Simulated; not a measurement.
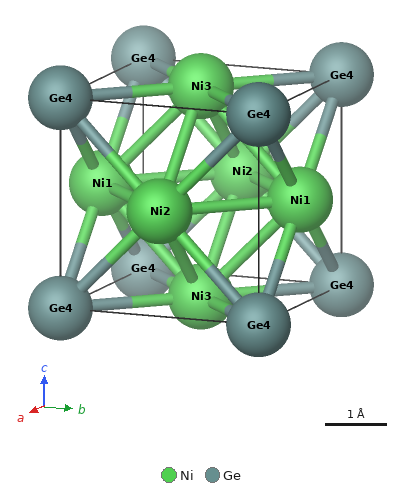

Figure 1. The input geometry of run A (ball-and-stick view of the cell of the calculation, seen slightly off an axis; atoms are numbered from 1 in the order of the input). An atom can appear more than once, as a periodic image.

**Ni$_{3}$Ge: a changed input and its effect**

System: Ni$_{3}$Ge (Pm-3m, 4 atoms in the cell).
Method of run A: DFT PBEsol, scalar-relativistic, plane waves, PAW, no spin polarisation.

The structure derives from a Materials Project entry. Text and figures count atoms from 1; the logs count them from 0 in places.

Input file, run A:
```yaml
crystal:
  lattice:
    - [3.5303341067, 0.0, 0.0]
    - [0.0, 3.5303341067, 0.0]
    - [0.0, 0.0, 3.5303341067]
  atoms:
    - { symbol: Ni, position: [0.5, 0.0, 0.5] }
    - { symbol: Ni, position: [0.0, 0.5, 0.5] }
    - { symbol: Ni, position: [0.5, 0.5, 0.0] }
    - { symbol: Ge, position: [0.0, 0.0, 0.0] }
basis:
  ecutwfc: 420
kpoints:
  mp_grid: { grid: [12, 12, 12] }
hamiltonian:
  xc: pbesol
scf:
  occupations: { method: gaussian, width: 0.1 }
output:
  forces: true
  stress: true
  eigenvalues: true
  populations: true
```

Launched with:
```bash
dft run input.yaml --threads 1 --pin off --max-ram 2560MiB --backend cpu --events-out ev --progress --plain --runs-dir out
```

Hardware: 1 thread of Intel Xeon @ 2.50GHz (Skylake/Cascade Lake), 189 GiB of memory available, shared host.

Output, shortened to warnings, some set-up lines, iterations and results (run A):
```
Basis set: ecut = 420 eV, 847 PW (Γ), exchange–correlation on 48×48×48 points (8 copies of the dense FFT grid, shifted against one another)
Symmetry: 48 space group operations
k-points: 84 of 1728
Initial density: superposition of atomic densities (neutral atoms: chi_scale 0, normalization atom), corrected by the library's trained network
[...]
SCF iter   1: F=—  HF=-21669.811075 eV  |F-HF|=—  |Δ(HF+E_count)|=         —  Δρ=2.01e-2  dr2=9.21e-2  ethr=1.77e-3  ⟨swp⟩=5.6  Hψ=11050  notcnv=0  defer=31
SCF iter   2: F=—  HF=-21669.794134 eV  |F-HF|=—  |Δ(HF+E_count)|=   1.69e-2  Δρ=4.83e-3  dr2=5.75e-3  ethr=1.35e-4  ⟨swp⟩=2.4  Hψ=6428  notcnv=0  defer=141
SCF iter   3: F=—  HF=-21669.792962 eV  |F-HF|=—  |Δ(HF+E_count)|=   1.17e-3  Δρ=1.45e-3  dr2=6.86e-4  ethr=8.45e-6  ⟨swp⟩=1.6  Hψ=3699  notcnv=0  defer=141
SCF iter   4: F=—  HF=-21669.792723 eV  |F-HF|=—  |Δ(HF+E_count)|=   2.39e-4  Δρ=3.43e-4  dr2=6.84e-5  ethr=1.01e-6  ⟨swp⟩=2.0  Hψ=4657  notcnv=0  defer=141
SCF iter   5: F=—  HF=-21669.792720 eV  |F-HF|=—  |Δ(HF+E_count)|=   3.02e-6  Δρ=2.64e-4  dr2=4.13e-5  ethr=1.01e-7  ⟨swp⟩=2.2  Hψ=4638  notcnv=0  defer=141
SCF iter   6: F=—  HF=-21669.792707 eV  |F-HF|=—  |Δ(HF+E_count)|=   1.30e-5  Δρ=5.57e-5  dr2=2.07e-6  ethr=6.08e-8  ⟨swp⟩=2.0  Hψ=4412  notcnv=0  defer=141
SCF iter   7: F=-21669.792707 eV  HF=-21669.792707 eV  |F-HF|=1.12e-7  |Δ(HF+E_count)|=   1.96e-7  Δρ=1.39e-5  dr2=9.66e-8  ethr=1.47e-10  ⟨swp⟩=7.6  Hψ=16811  notcnv=0
SCF 1 converged in 7 iterations: F = -21669.792707 eV  dr2 = 9.66e-8
SCF converged after 7 iterations
Free energy (F): -21669.792707 eV
Harris-Foulkes:  -21669.792707 eV  (|F-HF|=1.12e-7)
Internal energy: -21669.782372 eV  (E = F + TS)
E sigma→0 (E₀):  -21669.787540 eV
Entropy (-TS):   -0.010335 eV (-2.584 meV/atom)
Fermi energy:    18.559362 eV
--- Per-component energies (eV) ---
  E_band       = -838.876514
  E_kinetic    = 968.994296
  E_local      = -12169.462451  (includes V_loc(G=0)·N_el)
  E_nonlocal   = 2337.040752
  E_hartree    = 5159.272497
  E_xc         = -331.525346
  E_vxc        = -396.964266  (∫ρ·V_xc dr)
  E_paw        = -6771.318112  (= ΣΔE_a)
  E_vpaw       = -1897.029124  (= ΣTr[D̂ρ^β])
  E_aug_tail   = 0.001522  (compensation charges beyond the density's cutoff)
  E_ewald      = -10864.295333
  E_core_change = 1.509803  (= ΣΔE_core)
  E_smearing   = -0.010335  (= −TS)
  E_closure    = 0.000000  (closes the sum)
  Σ components = -21669.792707   (vs F -21669.792707, Δ=0.00e0)
--- Forces (eV/Å), atoms counted from 1 ---
  atom   1  Ni     0.00000000    -0.00000000     0.00000000
  atom   2  Ni     0.00000000     0.00000000     0.00000000
  atom   3  Ni     0.00000000    -0.00000000     0.00000000
  atom   4  Ge     0.00000000     0.00000000     0.00000000
  max |Σ_I F_I| component: 9.89e-29 eV/Å
--- Stress (GPa, compression-positive) ---
       -0.990862      -0.000000      -0.000000
       -0.000000      -0.990862       0.000000
        0.000000       0.000000      -0.990862
  P = ⅓ Tr σ = -0.9909 GPa (-9.909 kbar)
--- Löwdin populations: 4 sites ---
  site symbol       q [e]
     0     Ni     17.6249
     1     Ni     17.6249
     2     Ni     17.6249
     3     Ge     14.5080
  spilling = 0.009079 (of n_electrons = 68.000000)
```

The input of run B differs as follows (lines with − go, lines with + come):
```diff
-    - { symbol: Ni, position: [0.5, 0.0, 0.5] }
-    - { symbol: Ni, position: [0.0, 0.5, 0.5] }
-    - { symbol: Ni, position: [0.5, 0.5, 0.0] }
+    - { symbol: Ni, position: [0.5, 0.0, 0.5], spin: 2.0 }
+    - { symbol: Ni, position: [0.0, 0.5, 0.5], spin: 2.0 }
+    - { symbol: Ni, position: [0.5, 0.5, 0.0], spin: 2.0 }
-  mp_grid: { grid: [12, 12, 12] }
+  mp_grid: { grid: [6, 6, 6] }
+magnetization:
+  spin_polarized: true
```

How does run B compare with run A?

With the same functional and potentials, run B lies 0.16 meV per atom higher (other lines of the input change too). With spin allowed, the absolute moment of the cell comes to 0.00 μB. The SCF takes 12 iterations against 7. The irreducible k-points go from 84 to 20. The two runs start from different initial densities, which also moves the count.

Output, shortened to warnings, some set-up lines, iterations and results (run B):
```
WARN: the starting moments were not kept: the SCF closed with an absolute magnetisation of 9.8e-6 μB, where they sum to 6 μB in size (3 sites). That is at most 0.1 of that sum. Measured as dr2_m measures the in/out step, that magnetisation stands 5.9e-11 eV from none, at or under the dr2_threshold of 1.0e-7 eV: it is no larger than a step whose dr2_m would equal this threshold. The system may …
Basis set: ecut = 420 eV, 847 PW (Γ), exchange–correlation on 48×48×48 points (8 copies of the dense FFT grid, shifted against one another)
Symmetry: 48 space group operations
k-points: 20 of 216
Initial density: superposition of atomic densities (chi_scale 0.1, normalization cell)
[...]
SCF iter   1: F=—  HF=-21667.113922 eV  |F-HF|=—  |Δ(HF+E_count)|=         —  Δρ=2.23e-1 (↑2.23e-1 ↓1.54e-1)  dr2=1.81e0  dr2_m=1.41e1  M=1.110 μB ∫|m|=1.396 μB  β_m=0.30  …
SCF iter   2: F=—  HF=-21666.871719 eV  |F-HF|=—  |Δ(HF+E_count)|=   2.42e-1  Δρ=1.75e-1 (↑1.49e-1 ↓1.75e-1)  dr2=6.36e-1  dr2_m=1.05e1  M=0.504 μB ∫|m|=0.744 μB  β_m=0.65  …
SCF iter   3: F=—  HF=-21670.339954 eV  |F-HF|=—  |Δ(HF+E_count)|=    3.47e0  Δρ=7.96e-2 (↑7.96e-2 ↓2.17e-2)  dr2=9.01e-1  dr2_m=8.94e-1  M=0.119 μB ∫|m|=0.245 μB  β_m=0.71  …
SCF iter   4: F=—  HF=-21669.967386 eV  |F-HF|=—  |Δ(HF+E_count)|=   3.73e-1  Δρ=3.87e-2 (↑3.87e-2 ↓9.38e-3)  dr2=7.77e-1  dr2_m=1.13e-1  M=-0.035 μB ∫|m|=0.042 μB  β_m=0.69  …
SCF iter   5: F=—  HF=-21669.829615 eV  |F-HF|=—  |Δ(HF+E_count)|=   1.38e-1  Δρ=1.23e-2 (↑7.14e-3 ↓1.23e-2)  dr2=1.60e-1  dr2_m=3.01e-3  M=0.019 μB ∫|m|=0.042 μB  β_m=0.67  …
SCF iter   6: F=—  HF=-21669.793777 eV  |F-HF|=—  |Δ(HF+E_count)|=   3.58e-2  Δρ=5.86e-3 (↑5.86e-3 ↓3.29e-3)  dr2=7.11e-3  dr2_m=7.29e-3  M=0.020 μB ∫|m|=0.038 μB  β_m=0.71  …
SCF iter   7: F=—  HF=-21669.790051 eV  |F-HF|=—  |Δ(HF+E_count)|=   3.73e-3  Δρ=3.91e-3 (↑2.09e-3 ↓3.91e-3)  dr2=8.72e-3  dr2_m=4.42e-4  M=-0.000 μB ∫|m|=0.002 μB  β_m=0.86  …
SCF iter   8: F=—  HF=-21669.792068 eV  |F-HF|=—  |Δ(HF+E_count)|=   2.02e-3  Δρ=1.13e-3 (↑8.65e-4 ↓1.13e-3)  dr2=6.77e-5  dr2_m=3.93e-4  M=-0.004 μB ∫|m|=0.007 μB  β_m=0.93  …
SCF iter   9: F=—  HF=-21669.792067 eV  |F-HF|=—  |Δ(HF+E_count)|=   1.05e-6  Δρ=3.15e-4 (↑2.77e-4 ↓3.15e-4)  dr2=6.25e-6  dr2_m=3.45e-5  M=-0.001 μB ∫|m|=0.002 μB  β_m=0.96  …
SCF iter  10: F=—  HF=-21669.792061 eV  |F-HF|=—  |Δ(HF+E_count)|=   5.61e-6  Δρ=2.82e-5 (↑2.15e-5 ↓2.82e-5)  dr2=3.75e-7  dr2_m=1.83e-7  M=-0.000 μB ∫|m|=0.000 μB  β_m=0.98  …
SCF iter  11: F=—  HF=-21669.792061 eV  |F-HF|=—  |Δ(HF+E_count)|=   9.72e-8  Δρ=2.60e-6 (↑2.30e-6 ↓2.60e-6)  dr2=1.14e-8  dr2_m=1.12e-10  M=0.000 μB ∫|m|=0.000 μB  β_m=0.99  …
SCF iter  12: F=-21669.792061 eV  HF=-21669.792061 eV  |F-HF|=7.44e-9  |Δ(HF+E_count)|=   1.54e-9  Δρ=2.77e-6 (↑2.28e-6 ↓2.77e-6)  dr2=7.69e-9  dr2_m=2.77e-11  M=0.000 μB …
SCF 1 converged in 12 iterations: F = -21669.792061 eV  dr2 = 7.69e-9
WARN: the starting moments were not kept: the SCF closed with an absolute magnetisation of 9.8e-6 μB, where they sum to 6 μB in size (3 sites). That is at most 0.1 of that sum. Measured as dr2_m measures the in/out step, that magnetisation stands 5.9e-11 eV from none, at or under the dr2_threshold …
SCF converged after 12 iterations
Magnetization: 0.0000 μB (34.0000 up, 34.0000 down)
Absolute magnetization: 0.0000 μB (∫|ρ↑−ρ↓|, with the PAW one-centre terms)
Spin contamination: 0.0000 ħ² per cell (⟨S²⟩ above its minimum at these occupations)
Per-site moments (μB) at R_I (Å): [(2.1517064917409137e-6, 1.0297333145144605), (2.151706491763042e-6, 1.0297333145144605), (2.1517064915487728e-6, 1.0297333145144605), (-4.339921676688134e-7, 1.0297333145144605)]
Free energy (F): -21669.792061 eV
Harris-Foulkes:  -21669.792061 eV  (|F-HF|=7.44e-9)
Internal energy: -21669.783309 eV  (E = F + TS)
E sigma→0 (E₀):  -21669.787685 eV
Entropy (-TS):   -0.008752 eV (-2.188 meV/atom)
Fermi energy:    18.570939 eV
--- Per-component energies (eV) ---
  E_band       = -838.793860
  E_kinetic    = 969.020995
  E_local      = -12169.592197  (includes V_loc(G=0)·N_el)
  E_nonlocal   = 2337.063034
  E_hartree    = 5159.369155
  E_xc         = -331.530134
  E_vxc        = -396.969306  (∫ρ·V_xc dr)
[...]
```

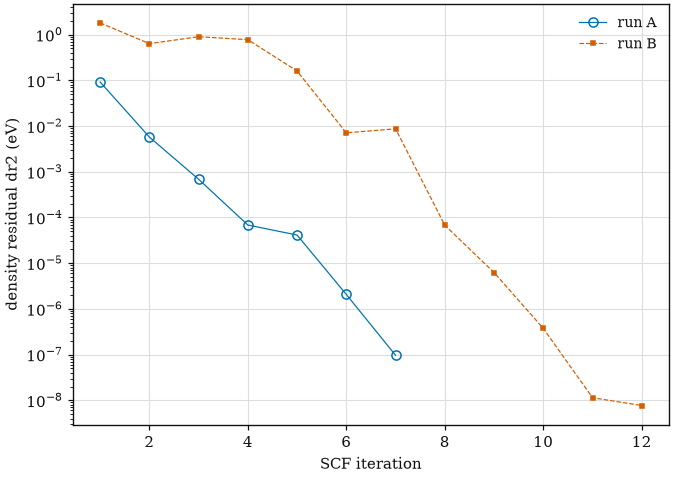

Figure 2. Convergence of the two runs: density residual dr2 against the SCF iteration. Run A takes 7 iterations in all, and run B takes 12.

The two runs side by side:

| quantity | run A | run B |
| --- | --- | --- |
| outcome | converged | converged |
| free energy per atom (eV) | −5417.4482 | −5417.4480 |
| energy per atom, smearing taken to zero (eV) | −5417.4469 | −5417.4469 |
| gap on the mesh (eV) | 0.00 | 0.00 |
| pressure (GPa) | −0.99 | −0.94 |
| largest force (eV/Å) | 0.000 | 0.000 |
| SCF iterations | 7 | 12 |
| irreducible k-points | 84 | 20 |
| plane waves at Γ | 847 | 847 |
| net moment of the cell (μB) | – | 0.00 |
| absolute moment of the cell (μB) | – | 0.00 |
| wall time (shared host) | 17 s | 14 s |

For run A: The run has no spin polarisation, so a magnetic state may lie lower. For run B: Warnings: starting moments were lost or changed.
